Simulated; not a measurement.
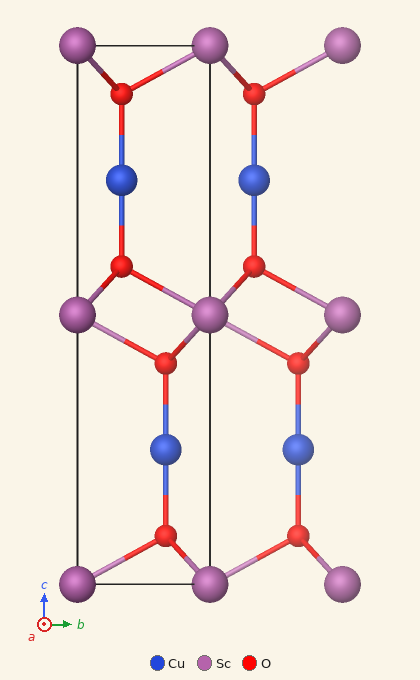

Projection along an edge of the hexagonal mesh, stacking direction c upwards. Every atom sits on one of the three columns of the mesh; call them A, B, C in the order in which they first turn up. The sequence starts with the first layer at or above the cell's origin.

ScCuO₂ (space group P6_3/mmc, No. 194): the input geometry of an electronic-structure calculation (not necessarily at equilibrium).

Give the sequence of layers in one repeat, with element and column.

Sc(A) – O(B) – Cu(B) – O(B) – Sc(A) – O(C) – Cu(C) – O(C) (eight layers in 11.44 Å).

How are the O layers alone stacked?

O layers alone: BBCC, a sequence in which some neighbouring layers lie directly above each other.

Which positions between or in the O layers do the other atoms fill?

Cu: two linear sites; Sc: two octahedral sites in each hexagonal cell.

Time and hardware: the run behind this (8 atoms in its input) took 22 s (wall time) on 2 threads (processor not recorded). The program was a development build.
